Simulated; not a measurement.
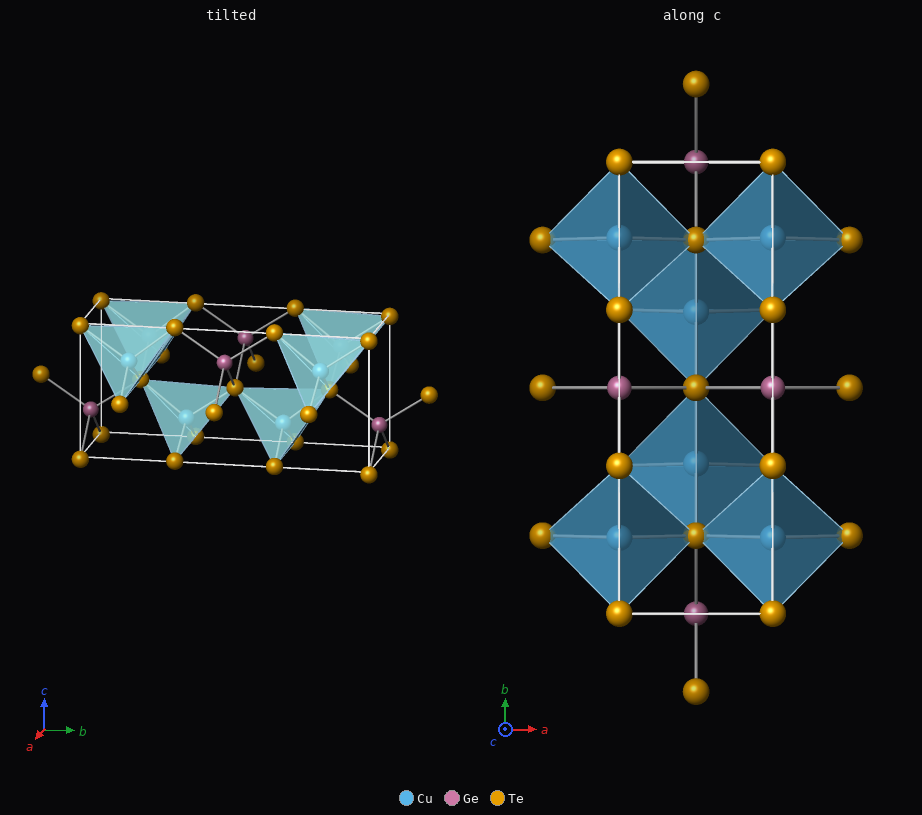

Shown here is a polyhedral view of the crystal, taken slightly off an axis and along the c axis. Lines trace the edges of the conventional unit cell. A few atoms beyond the faces are included.

Cu$_{2}$GeTe$_{3}$, space group Imm2 (No. 44), a = 4.297 Å, b = 12.645 Å, c = 5.917 Å, α = 90.00°, β = 90.00°, γ = 90.00°. The initial geometry was a structure listed in the Materials Project. Earlier steps of the study may have refined or changed the cell and positions. It was run through an electronic-structure code as a DFT input.

This one geometry was computed with an electronic-structure code (DFT, plane waves, PAW) at three levels of theory: PBE with spin-orbit coupling, PBE and PBEsol.

Q: Which level gives the highest pressure at this volume, and what does that say about its equilibrium volume?

A: Highest: PBE with spin-orbit coupling (1.9 GPa) and PBE (1.7 GPa), which points to the largest equilibrium volume. Lowest, with the smallest volume: PBEsol (-1.2 GPa). Levels within 0.5 GPa of each other can't be told apart.

Q: How does the band gap change with the level of theory?

A: All levels give a metal.

Q: Collect the results in a table.

A:
| level | cutoff (eV) | k-mesh of the run's cell | gap (eV) | pressure (GPa) |
| --- | --- | --- | --- | --- |
| PBE with spin-orbit coupling | 420 | 8×8×8 | metal | 1.9 |
| PBE | 420 | 8×8×8 | metal | 1.7 |
| PBEsol | 420 | 8×8×8 | metal | -1.2 |

Gaps are taken on the k-mesh, the band path or extra points of each run.

Wall time of the runs with 6 atoms in the input: PBEsol single point, 11 s on 8 threads of Arm Neoverse V2; PBE single point, 13 s on 8 threads of Arm Neoverse V1; PBE single point with spin-orbit coupling, 8.5 min on 8 threads of Arm Neoverse V1. Launch command: `dft run input.yaml --threads 8 --pin off --max-ram 15360MiB --backend cpu --events-out ev --progress --plain --runs-dir out`. This isn't a like-for-like benchmark. The hosts were shared with other jobs. The program was a development build.
